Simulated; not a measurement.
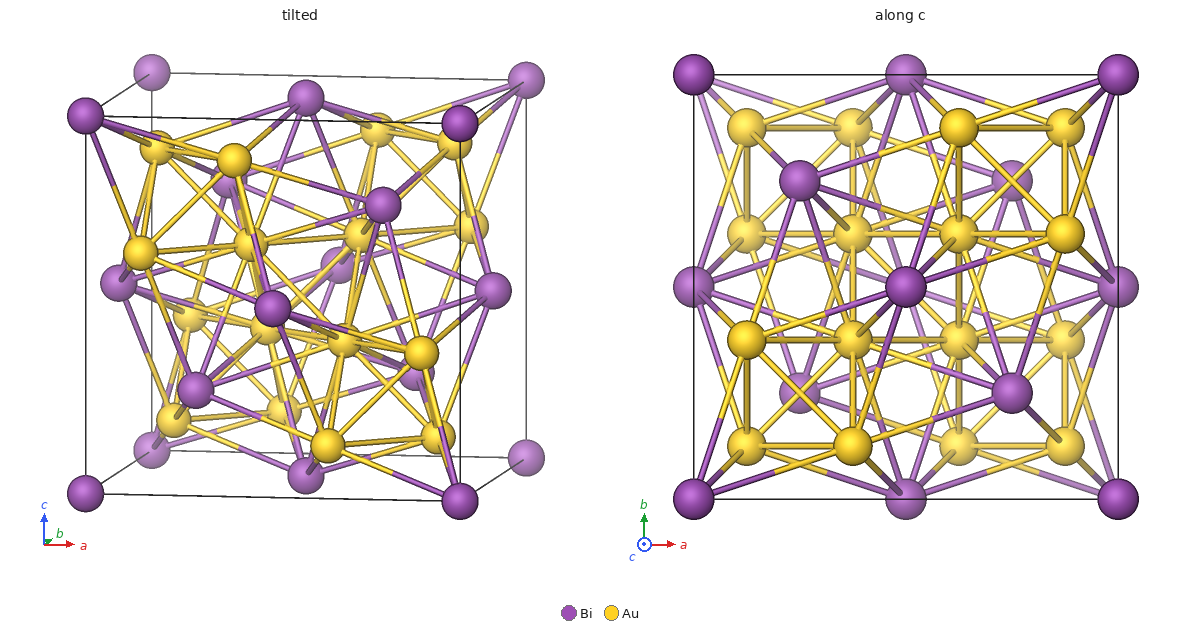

Structure drawing (ball-and-stick), viewed slightly off an axis and along the c axis. The conventional unit cell is outlined; an atom on or near a face, edge or corner is repeated at each equivalent position.

BiAu2, cubic Laves phase (C15, MgCu₂ type), space group Fd-3m (No. 227), a = 8.085 Å, b = 8.085 Å, c = 8.085 Å, α = 90.00°, β = 90.00°, γ = 90.00°. Its origin is a structure as deposited in the Crystallography Open Database. Earlier steps of the study may have refined or changed the cell and positions. It was the input of a calculation with the program.

This one geometry was computed with an electronic-structure code (DFT, plane waves, PAW) at four levels of theory: PBE, PBEsol, PBE with spin-orbit coupling and r2SCAN.

Question: Which level gives the highest pressure at this volume, and what does that say about its equilibrium volume?

Answer: Highest: PBE (0.0 GPa) and PBE with spin-orbit coupling (0.0 GPa), which points to the largest equilibrium volume. Lowest, with the smallest volume: PBEsol (-5.6 GPa). Levels within 0.5 GPa of each other can't be told apart.

Question: How does the band gap change with the level of theory?

Answer: All levels give a metal.

Question: Collect the results in a table.

Answer:
| level | cutoff (eV) | k-mesh of the run's cell | gap (eV) | pressure (GPa) |
| --- | --- | --- | --- | --- |
| PBE | 420 | 8×8×8 | metal | 0.0 |
| PBEsol | 420 | 8×8×8 | metal | -5.6 |
| PBE with spin-orbit coupling | 420 | 8×8×8 | metal | 0.0 |
| r2SCAN | 500 | 8×8×8 | metal | -2.3 |

Gaps are taken on the k-mesh or band path of each run.

Wall-clock times with 6 atoms in the input: PBEsol single point, 48 s on 2 threads; r2SCAN single point, 79 s on 2 threads; PBE single point, 84 s on one thread; PBE single point with spin-orbit coupling, 3.7 min on 2 threads. They ran on Arm Neoverse V1 or Arm Neoverse V2. Launch command of the longest: `dft run input.yaml --threads 2 --pin off --max-ram 5120MiB --backend cpu --events-out ev --progress --plain --runs-dir out`. Each time covers all that its run computed. The hosts were shared, and the program was a development build.
